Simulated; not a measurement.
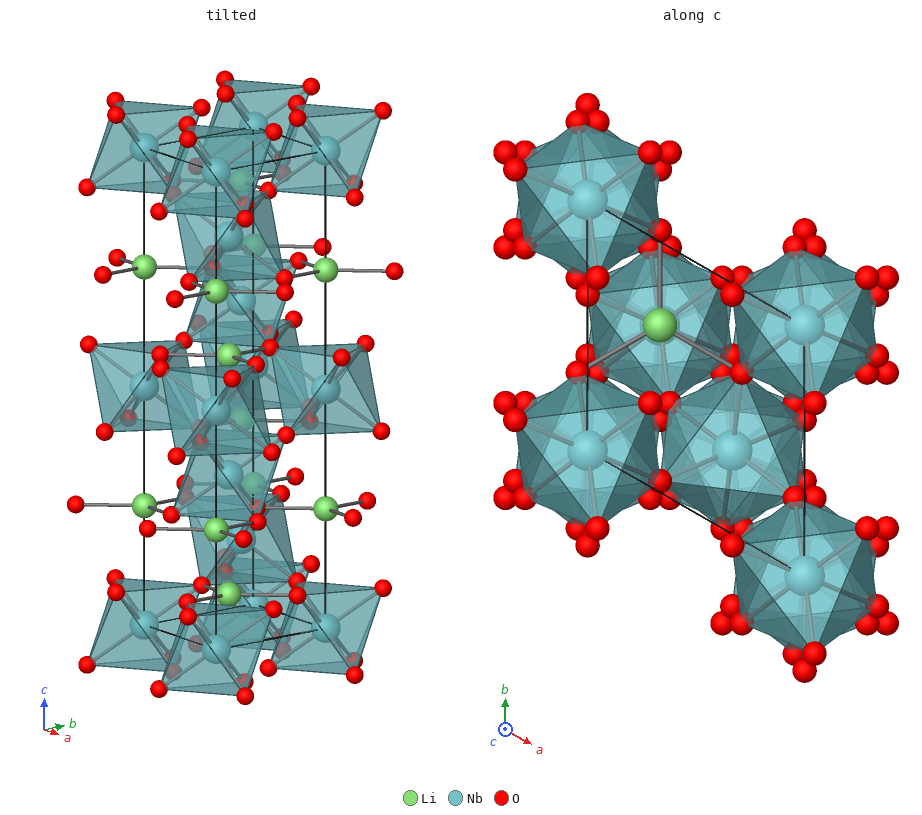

The image is a polyhedral drawing of a crystal, viewed slightly off an axis and along the c axis. The wireframe shows the conventional unit cell. Some neighbours outside the box are added.

LiNbO3, space group R-3c (No. 167), a = 5.184 Å, b = 5.184 Å, c = 13.689 Å, α = 90.00°, β = 90.00°, γ = 120.00°. The cell started as a structure listed in the Materials Project. Earlier steps of the study, as a rule a relaxation of our own, may have changed the cell and positions, so they can lie some per cent off the listed ones. It was run through an electronic-structure code as a DFT input.

This one geometry was computed with an electronic-structure code (DFT, plane waves, PAW) at five levels of theory: PBE, r2SCAN, PBE0, HSE06 and PBE with spin-orbit coupling. It was relaxed beforehand with r2SCAN.

Q: Which level gives the highest pressure at this volume, and what does that say about its equilibrium volume?

A: Highest: PBE (4.2 GPa) and PBE with spin-orbit coupling (4.1 GPa), which points to the largest equilibrium volume. Lowest, with the smallest volume: PBE0 (-3.1 GPa) and HSE06 (-3.1 GPa). Levels within 0.5 GPa of each other can't be told apart.

Q: How does the band gap change with the level of theory?

A: PBE with spin-orbit coupling: a gap of 2.58 eV, indirect; PBE: a gap of 2.58 eV, indirect; r2SCAN: a gap of 2.97 eV, indirect; HSE06: a gap of 3.94 eV, indirect; PBE0: a gap of 4.68 eV, indirect.

Q: Collect the results in a table.

A:
| level | cutoff (eV) | k-mesh of the run's cell | gap (eV) | pressure (GPa) |
| --- | --- | --- | --- | --- |
| PBE | 420 | 6×6×6 | 2.58 | 4.2 |
| r2SCAN | 500 | 6×6×6 | 2.97 | 0.0 |
| PBE0 | 420 | 4×4×4 | 4.68 | -3.1 |
| HSE06 | 420 | 4×4×4 | 3.94 | -3.1 |
| PBE with spin-orbit coupling | 420 | 6×6×6 | 2.58 | 4.1 |

Gaps are taken on the k-mesh, the band path or extra points of each run.

Run times: 5 timed runs behind this (inputs of 10 atoms) took 3.9 to 89 s of wall time each (median 23 s), on 4 threads of Arm Neoverse V2. For example: PBE band structure, 3.9 s; r2SCAN single point, 5.5 s; PBE0 single point, 84 s; HSE06 single point, 89 s. Launch command: `dft run input.yaml --threads 4 --pin off --max-ram 6451MiB --backend cpu --events-out ev --progress --plain --runs-dir out`. Each time covers all that its run computed. The hosts were shared, so the times are rough. The program was a development build.
